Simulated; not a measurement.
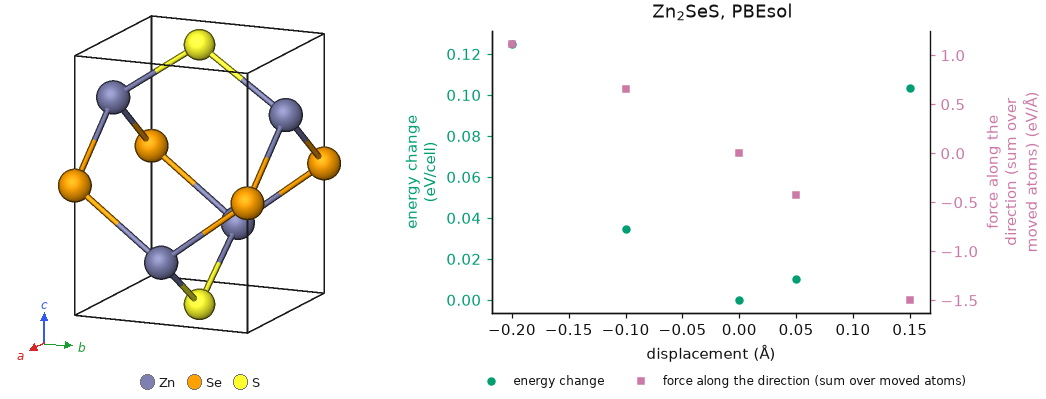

Plotted: energy change and force along the direction (sum over moved atoms) against displacement for Zn₂SeS, space group P-4m2 (No. 115). The cell is drawn beside the plot.

Starting cell:
```yaml
crystal:
  lattice:
    - [3.90929, 0.00000, 0.00000]
    - [0.00000, 3.90929, 0.00000]
    - [0.00000, 0.00000, 5.52212]
  atoms:
    - { symbol: Zn, position: [0.50000, 0.00000, 0.76306] }
    - { symbol: Zn, position: [0.00000, 0.50000, 0.23694] }
    - { symbol: Se, position: [0.00000, 0.00000, 0.50000] }
    - { symbol: S, position: [0.50000, 0.50000, 0.00000] }
```

Calculation: all atoms of one element of a crystal moved along a line, all else fixed, by plane-wave density functional theory with PAW datasets, free energies less that of the undisturbed cell; scalar-relativistic. Level: PBEsol, no spin polarisation.

| setting | value |
| --- | --- |
| wave cutoff | 420 eV |
| k mesh | 8×8×6 |
| occupations | Gaussian |
| smearing width | 0.05 eV |
| k shift | (0, 0, 0) (mesh steps) |
| start | as given |
| moved element | Se |
| direction | (−0.8026, 0, 0.5965) (Cartesian unit vector) |

Is the given structure stable along this path?

Answer. Yes: the energy rises on both sides of the starting structure, which is therefore a minimum along this path.

Read off the course of the force along the direction (sum over moved atoms).

Answer. It falls from 1.12 eV/Å at displacement −0.20 Å to −1.50 eV/Å at 0.15 Å, and changes sign near 0.00 Å.

Note: reference crystal is not relaxed.

The computed values:

| displacement (Å) | energy change (eV/cell) | force along the direction (sum over moved atoms) (eV/Å) |
| --- | --- | --- |
| −0.20 | 0.1249 | 1.12 |
| −0.10 | 0.0347 | 0.66 |
| 0.00 | 0.0000 | 0.00 |
| 0.05 | 0.0102 | −0.42 |
| 0.15 | 0.1032 | −1.50 |

Time and hardware: 5 of the runs behind this (PBEsol single point; inputs of 4 atoms) took 17 to 39 s of wall time each (median 38 s), on one thread (processor not recorded). Launch command: `dft run input.yaml --threads 1 --pin off --max-ram 1228MiB --backend cpu --events-out ev --progress --plain --runs-dir out`. The program was a development build.
